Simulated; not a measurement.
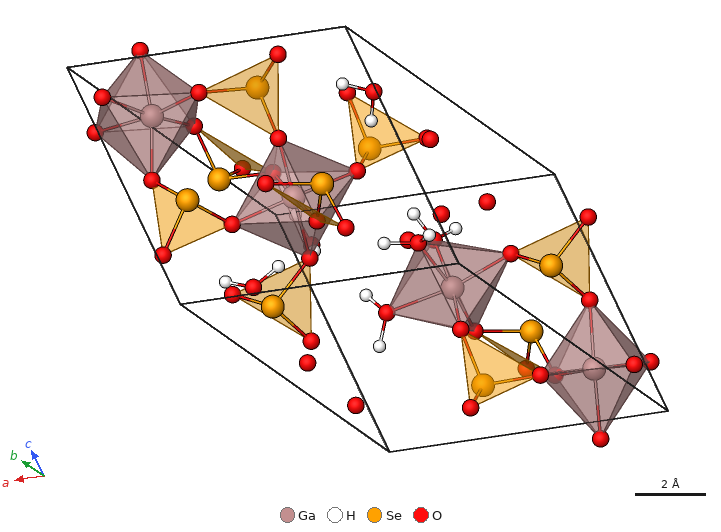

The figure gives a polyhedral picture of the atoms, viewed from a general direction. The edges of the unit cell are marked. A few atoms beyond the faces are included.

Bond cut-offs: Ga–O up to 2.44 Å, H–O up to 1.27 Å, O–Se up to 2.16 Å (cut-off distances).

The composition is Ga₂H₆Se₃O₁₂.

> To which atoms is each H bonded?

One O at about 1.0 Å.

> What is Se bonded to?

Three O in a trigonal pyramidal arrangement at about 1.7 Å.

> Describe the connectivity.

The bonds build a three-dimensional framework.

Starting structure: a structure listed in the Materials Project. Earlier steps of the study may have refined or changed the cell and positions. It was run through an electronic-structure code as a DFT input.

At this level of theory the cell isn't at rest (stretched, at -6 GPa and force components up to 1.1 eV/Å), so its distances can differ from those at equilibrium, the more so the softer the solid.

Timing: the run behind this (46 atoms in its input) took 1.8 min (wall time) on one thread of Intel Xeon 6975P-C (Granite Rapids). The host was shared with other jobs. The program was a development build.
